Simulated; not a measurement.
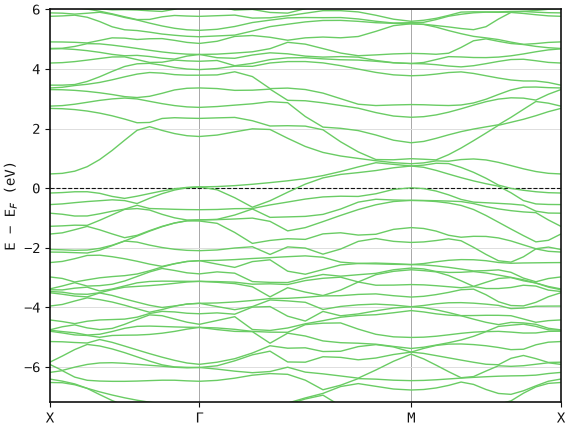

Band structure. Energies are counted from the Fermi level.

### Which of these calculations gave it?
A. a (101) slab cut from ZnPt (P4/mmm), ended by ZnPt planes, 10 atoms in the cell; PBE
B. a (100) slab cut from HfO2 (Fm-3m), ended by Hf above and O below, 12 atoms in the cell; PBE
C. a (011) slab cut from PtS2 (P-3m1), ended by PtS₂ planes, 12 atoms in the cell; PBEsol

B. A metal: bands cross the Fermi level along this path. The last band that the electron count would fill rises to 0.74 eV above the Fermi level at M, leaving holes there, and the next band dips to 0.34 eV below it between X and Γ, holding electrons: an overlap of 1.09 eV.

DFT PBE, scalar-relativistic, plane waves, PAW, no spin polarisation, 7×7×1 k mesh, Gaussian smearing of 0.05 eV.

Spin-orbit coupling is left out, which matters for Hf.

Cost: 3 timed runs behind this (inputs of 10 to 12 atoms) took 98 s to 3.6 min of wall time each, on 2 to 4 threads of Arm Neoverse V1 or Arm Neoverse V2. The hosts were shared, so the times are rough. The program was a development build.
